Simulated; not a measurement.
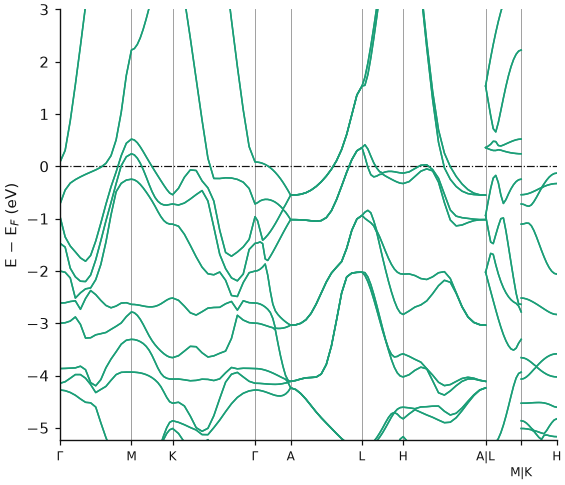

Band structure. Energies are counted from the Fermi level.

Which Bravais lattice do the labels of the path belong to?

A hexagonal (primitive) lattice: the path Γ–M–K–Γ–A–L–H–A|L–M|K–H runs through the special points of its Brillouin zone.

The input:

```yaml
crystal:
  lattice:
    - [2.7606656158, 0.0, 0.0]
    - [-1.3803328079, 2.3908065546, 0.0]
    - [0.0, 0.0, 4.792134]
  atoms:
    - { symbol: Pt, position: [0.3333333333, 0.6666666667, 0.25] }
    - { symbol: Pt, position: [0.6666666667, 0.3333333333, 0.75] }
hamiltonian:
  xc: pbe
  pseudopotentials: { kind: paw_fr }
magnetization:
  noncollinear: true
  spin_orbit: true
kpoints:
  mp_grid: { grid: [11, 11, 6] }
  band_path:
    path:
      - [[0.0, 0.0, 0.0], [0.5, 0.0, 0.0], [0.3333333333, 0.3333333333, 0.0], [0.0, 0.0, 0.0], [0.0, 0.0, 0.5], [0.5, 0.0, 0.5], [0.3333333333, 0.3333333333, 0.5], [0.0, 0.0, 0.5]]
      - [[0.5, 0.0, 0.5], [0.5, 0.0, 0.0]]
      - [[0.3333333333, 0.3333333333, 0.0], [0.3333333333, 0.3333333333, 0.5]]
    npoints: 14
scf:
  occupations: { method: fermi_dirac, width: 0.05 }
  n_extra_bands: 6
output:
  forces: true
  stress: true
  eigenvalues: true
  fatbands: false
```

System: hcp Pt, space group P6_3/mmc (No. 194), 2 atoms in the cell.

Method: PBE, built-in PAW, spin-orbit coupling, no magnetisation, 11×11×6 k mesh, 420 eV cutoff, Fermi-Dirac smearing of 0.05 eV.

Metal, semiconductor or insulator?

A metal: bands cross the Fermi level along this path.

This isn't the form of Pt at room conditions, which is fcc. Bands are joined in order of energy, so crossings between the computed points show as kinks or gaps.

Run time: the PBE band structure with spin-orbit coupling behind this (2 atoms in its input) took 14 s (wall time) on 2 threads of Arm Neoverse V2, with a peak memory of 0.44 GiB. The command was `dft run input.yaml --threads 2 --pin off --max-ram 5632MiB --backend cpu --events-out ev --progress --plain --runs-dir out`. The host was shared with other jobs. The program was a development build.
